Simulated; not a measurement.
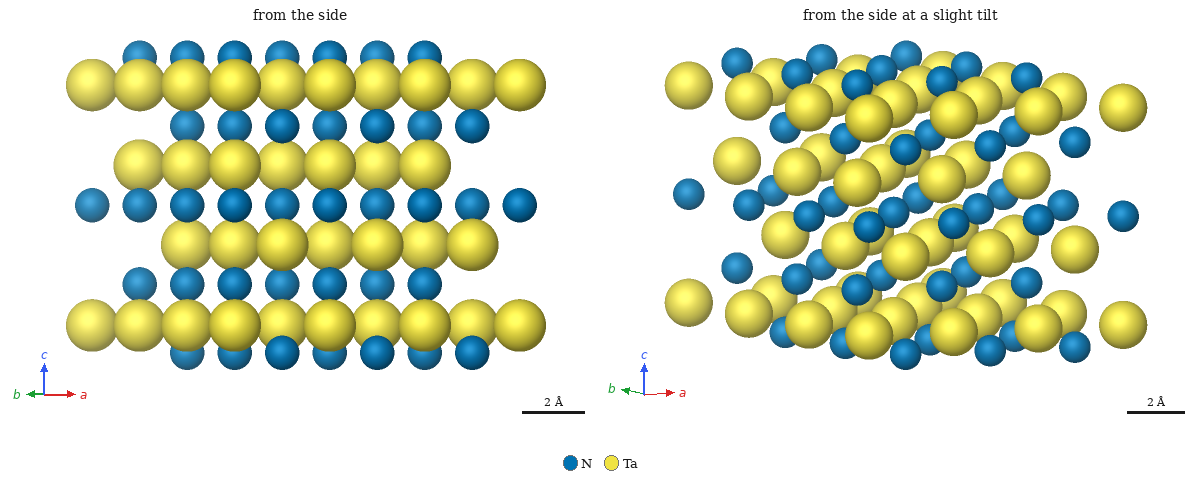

A spheres-only picture of a periodic slab, seen from the side and from the side at a slight tilt. The surface normal points up in side views; the vacuum is left out. 3×3 cells are drawn in the plane, with atoms at the edges repeated.

The cell holds 4 Ta, 5 N. The slab was cut from bulk TaN (Fm-3m).

### What do the upper and lower surfaces expose?

The top face ends in N, the bottom face in N. The two faces are alike.

### Give the thickness from the bottom atom to the top atom.

About 10 Å from the lowest to the highest atom.

### State the number of planes and their content from above.

Nine planes: N / Ta / N / Ta / N / Ta / N / Ta / N.

### Along which plane was the crystal cut?

(1 1 1).

It goes back to a structure as deposited in the Crystallography Open Database, from which, or from its relaxed cell, a slab was cut. The atoms were relaxed in a fixed cell with DFT r2SCAN, scalar-relativistic, plane waves, PAW.

A run of the r2SCAN relaxation behind this (9 atoms in its input) took 7.5 min (wall time) on one thread of Intel Xeon Platinum 8175M (Skylake/Cascade Lake), with a peak memory of 1 GiB. The host was shared, so the time is rough. The program was a development build.
